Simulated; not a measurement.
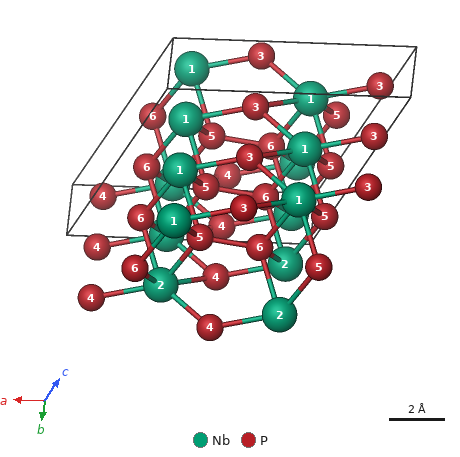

This is a crystal of NbP2 (set up in C2/m). A ball-and-stick model of the conventional cell (2 times the calculation's cell), repeated 1 × 3 × 1 with one cell outlined, seen from a free direction. Lengths and directions refer to the drawn axes.

Method: DFT r2SCAN, scalar-relativistic, plane waves, PAW. Settings: plane-wave cutoff 500 eV; occupations gaussian; smearing width 0.1 eV; no spin polarisation. The k-mesh is chosen for each cell (12×12×6, 10×10×6).

The variant: Every niobium atom is replaced by tantalum and every phosphorus atom is replaced by antimony, which gives TaSb$_{2}$. Cell and atoms are relaxed again (to zero pressure within 0.1 GPa, forces under 0.01 eV/Å).

The input:
```yaml
crystal:
  lattice:
    - [5.1347564542, -1.8414855207, 0.0043338259]
    - [5.1347564542, 1.8414855207, 0.0043338259]
    - [-4.2479785611, 0.0, 7.1990619362]
  atoms:
    - { symbol: Ta, position: [0.8489995485, 0.8489995485, 0.810364204] }
    - { symbol: Ta, position: [0.1510004515, 0.1510004515, 0.189635796] }
    - { symbol: Sb, position: [0.5954753169, 0.5954753169, 0.8900336461] }
    - { symbol: Sb, position: [0.4045246831, 0.4045246831, 0.1099663539] }
    - { symbol: Sb, position: [0.1481284267, 0.1481284267, 0.5343551616] }
    - { symbol: Sb, position: [0.8518715733, 0.8518715733, 0.4656448384] }
basis:
  ecutwfc: 500
kpoints:
  mp_grid: { grid: [10, 10, 6] }
hamiltonian:
  xc: r2scan
scf:
  occupations: { method: gaussian, width: 0.1 }
output:
  forces: true
  stress: true
  eigenvalues: true
relax:
  adjacent_minimum: "off"
  f_tol: 0.01
  max_steps: 60
  cell: { stress_tol: 0.1 }
```

Launched with:
```bash
dft run input.yaml --threads 1 --pin off --max-ram 2560MiB --backend cpu --events-out ev --progress --plain --runs-dir out
```

What is the effect?

Answer. The volume per atom goes from 16.09 to 22.74 Å³. Cell: a 8.872 → 10.271 Å (+15.8 %), b 3.294 → 3.691 Å (+12.0 %), c 7.558 → 8.355 Å (+10.5 %), β 119.1° → 120.5°. Volume +41.3 %. The space group stays C2/m (No. 12). Both are metals.

Drawn alike, the variant:

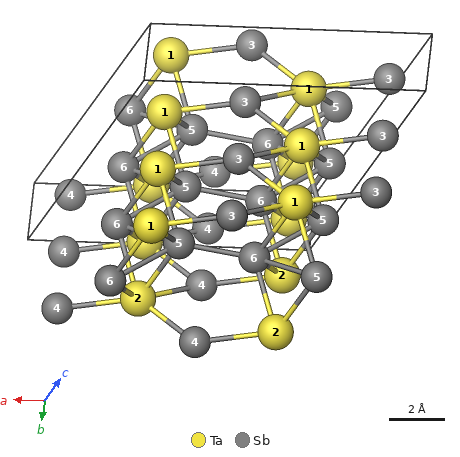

Of two of the runs behind this (r2SCAN cell relaxation; inputs of 6 atoms), the shorter needed 3.5 min of wall time and the longer 9.3 min, on one thread of Intel Xeon 6975P-C (Granite Rapids) or Intel Xeon Platinum 8259CL (Skylake/Cascade Lake). The hosts were shared, and the program was a development build.
